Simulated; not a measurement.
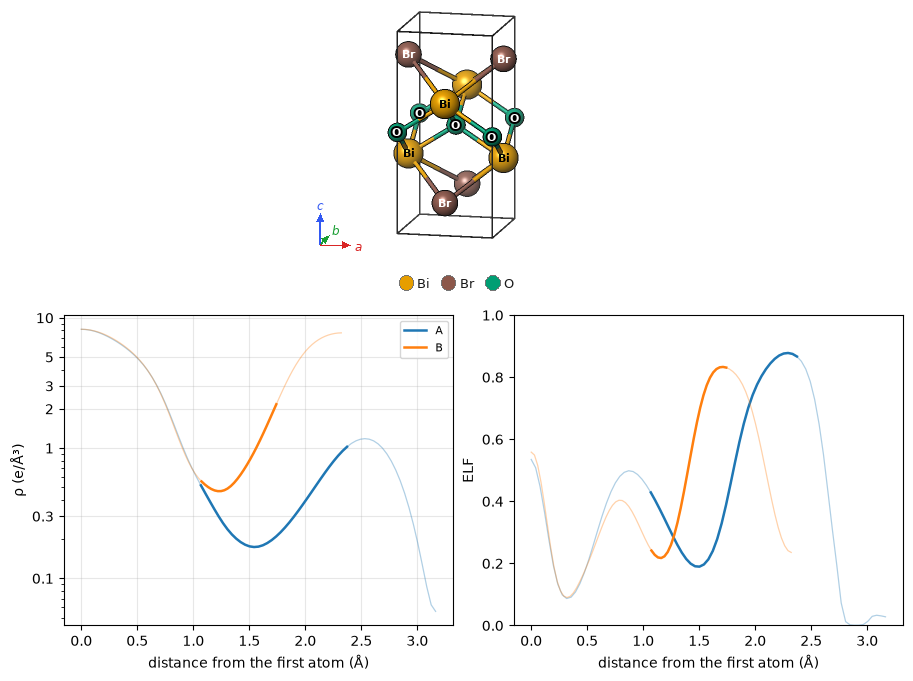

Figure. BiBrO. Valence pseudo-density and electron localisation function along straight lines between neighbouring atoms. Thin, pale parts lie inside the atomic spheres. The structure is drawn too.

Space group P4/nmm (the run itself found P1); a cell that goes back to a database of computed crystals (as listed there, or changed since), not necessarily the ambient phase; started from the database structure prototype, which need not be the ambient phase; changed on purpose from its base cell (shaken).

Theory: DFT, PBEsol, plane waves, PAW.

The density is the valence pseudo-density of a PAW calculation; it isn't the true density close to the nuclei.

```
Bi Br O
1.0
     3.90637   -0.00001    0.00010
    -0.00001    3.90648    0.00077
     0.00027    0.00249    8.26436
Bi Br O
2 2 2
Direct
  0.99981 0.50019 0.34822
  0.49976 0.99981 0.65178
  0.49982 0.00028 0.16170
  0.99976 0.49973 0.83830
  0.99979 0.99999 0.50000
  0.49979 0.50000 0.50000
```

Question: Which curve belongs to which contact (Bi–Br and Bi–O)? The first atom named is at distance zero.

Answer: Curve A: Bi–Br (3.16 Å): the density is about 0.18 e/Å³ at the midpoint; the ELF is about 0.20 at the midpoint. Curve B: Bi–O (2.32 Å): ρ is about 0.49 e/Å³ halfway; the ELF peaks at about 0.85 in the valence shell of O, 0.6 Å from its nucleus, and drops to about 0.20 between the two atoms; no localised pair shows between them.

The PBEsol relaxation behind this (6 atoms in its input) needed 23 s of wall time on 2 threads of Intel Xeon Platinum 8488C (Sapphire Rapids), with a peak memory of 0.47 GiB. Command: `dft run input.yaml --threads 2 --pin off --max-ram 2211MiB --backend cpu --events-out ev --progress --plain --runs-dir out`. The host was shared, and the program was a development build.
